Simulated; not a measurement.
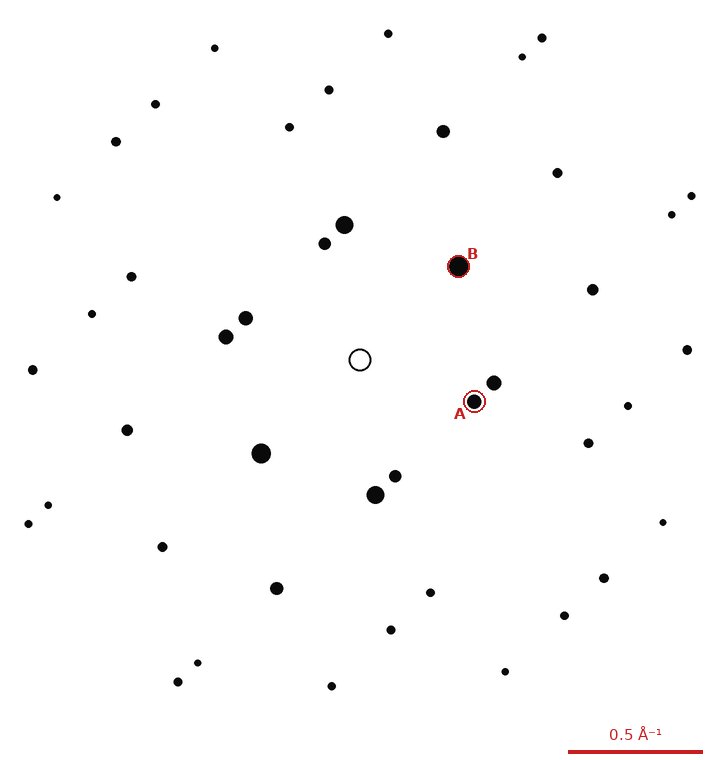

The pattern is a kinematic simulation for 100 kV electrons (no multiple scattering; isotropic B = 0.8 Å²). Two individuals of a reflection twin are superposed (a geometric construction: whether this twin forms is not tested; the second individual is smaller and so fainter). Crystal: Fe, space group P6_3/mmc (No. 194), a = 2.533 Å, c = 4.388 Å (hexagonal axes), zone axis [101]. Structure: coordinates from a relaxation with DFT r2SCAN, scalar-relativistic, plane waves, PAW.

In the first individual spot A is 0 -1 0 and spot B is 1 -1 -1.

### On which plane is the crystal twinned?

(1-1-1). The spot positions of the combined pattern are mirror-symmetric about the row through 1 -1 -1 (d = 1.962 Å), which both individuals share, while a single individual has only symmetry 2mm without that mirror line. Friedel's law adds the mirror line at right angles, so a twin on (23-2) would give the same picture; the more widely spaced plane was used.

### Which other reflections coincide?

Within the frame only the reflections of the common row coincide.

The r2SCAN cell relaxation behind this (2 atoms in its input) took 3.9 min of wall time on one thread (processor not recorded). The program was a development build.
